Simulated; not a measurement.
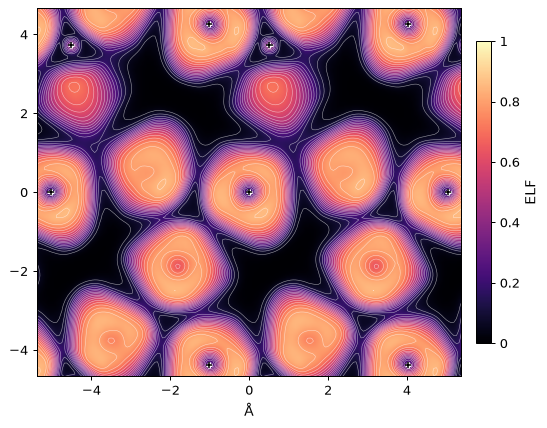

The electron localisation function on a plane through atoms (crosses mark nuclei in the plane).

These are results of DFT, PBEsol, plane waves, PAW, not measurements.

Candidates:
A. ZrO2, a = 5.55 Å, b = 3.32 Å, c = 6.47 Å, α = 90.00°, β = 90.00°, γ = 90.00°. Space group Pnma; a structure from a database of computed crystals, not necessarily the ambient phase; started from the database structure prototype, which need not be the ambient phase.
B. Sc2Si2O7, a = 6.48 Å, b = 8.49 Å, c = 4.70 Å, α = 90.00°, β = 102.67°, γ = 90.00°. Space group C2/m; a structure from a database of computed crystals, not necessarily the ambient phase; started from the database structure prototype, which need not be the ambient phase.
C. SiO2, a = 5.03 Å, b = 5.03 Å, c = 7.02 Å, α = 90.00°, β = 90.00°, γ = 90.00°. Space group P4₁2₁2; a structure from a database of computed crystals, not necessarily the ambient phase; started from the database structure prototype, which need not be the ambient phase.

> Which candidate gave the map?

Candidate C: SiO2 on the (011) plane of the conventional cell, which holds Si and O. Si–O (1.62 Å): the ELF peaks at about 0.85 between the atoms (a polar covalent bond).

Timing: 3 timed runs behind this (PBEsol relaxation; inputs of 11 to 12 atoms) took 7.4 s to 1.7 min of wall time each, on one NVIDIA H100 GPU, with 2 threads of AMD EPYC 7R13 (Zen 3). The hosts were shared, so the times are rough. The program was a development build.
